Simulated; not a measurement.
System: AlN, space group P6_3/mmc (No. 194).

Structure:
```yaml
crystal:
  lattice:
    - [3.31212, 0.00000, 0.00000]
    - [-1.65606, 2.86838, 0.00000]
    - [0.00000, 0.00000, 4.18756]
  atoms:
    - { symbol: Al, position: [0.66667, 0.33333, 0.25000] }
    - { symbol: Al, position: [0.33333, 0.66667, 0.75000] }
    - { symbol: N, position: [0.66667, 0.33333, 0.75000] }
    - { symbol: N, position: [0.33333, 0.66667, 0.25000] }
```

Calculation: plane-wave DFT, no spin polarisation; energies at scaled volumes of the given cell, shape and fractions fixed, counted from the fit's minimum, third-order Birch-Murnaghan fit. Level: PBEsol.

- k mesh: 9×9×7
- occupations: Fermi–Dirac
- smearing width: 0.05 eV
- potentials: built-in PAW
- wave cutoff: 420 eV
- density cutoff: 1680 eV

Describe the result: the energy and pressure against volume. The volume takes the values 9.35, 9.55, 9.75, 9.95, 10.14, 10.34, 10.54 Å³/atom.

A third-order Birch–Murnaghan fit gives V0 = 9.78 Å³/atom, B0 = 215 GPa and B′ = 3.9. The energy is 13.87 meV/atom at volume 9.35 Å³/atom and 35.10 meV/atom at 10.54 Å³/atom; the lowest computed point is at volume 9.75 Å³/atom (0.08 meV/atom). The pressure falls from 10.66 GPa at volume 9.35 Å³/atom to −13.91 GPa at 10.54 Å³/atom, and changes sign near 9.78 Å³/atom.

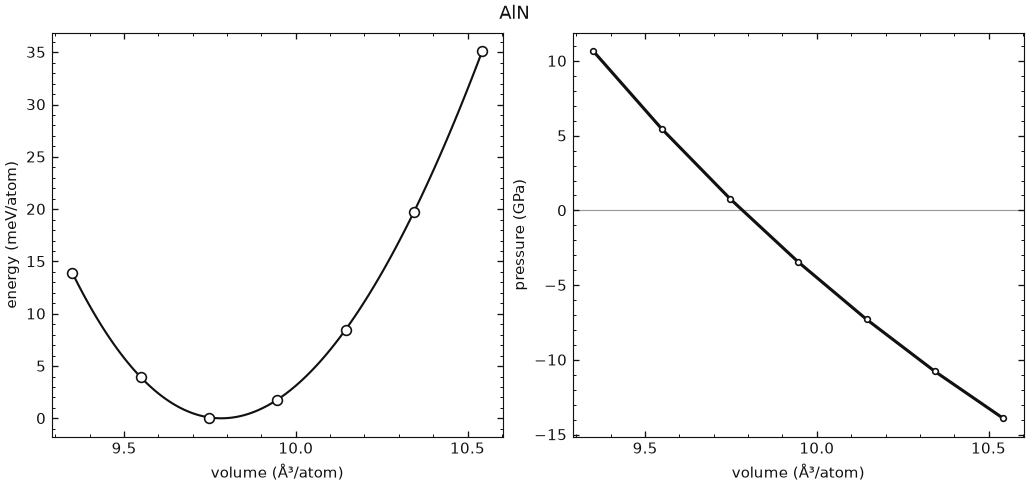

Caveats: the atomic fractions, and in a volume scan the shape, are frozen while scaling, which makes layered, chain and framework solids too stiff.

A run of the PBEsol equation of state behind this (4 atoms in its input) took 7.5 s of wall time on one thread of Intel Xeon at 2.3 GHz. The host was shared, so the time is rough. The program was a development build.
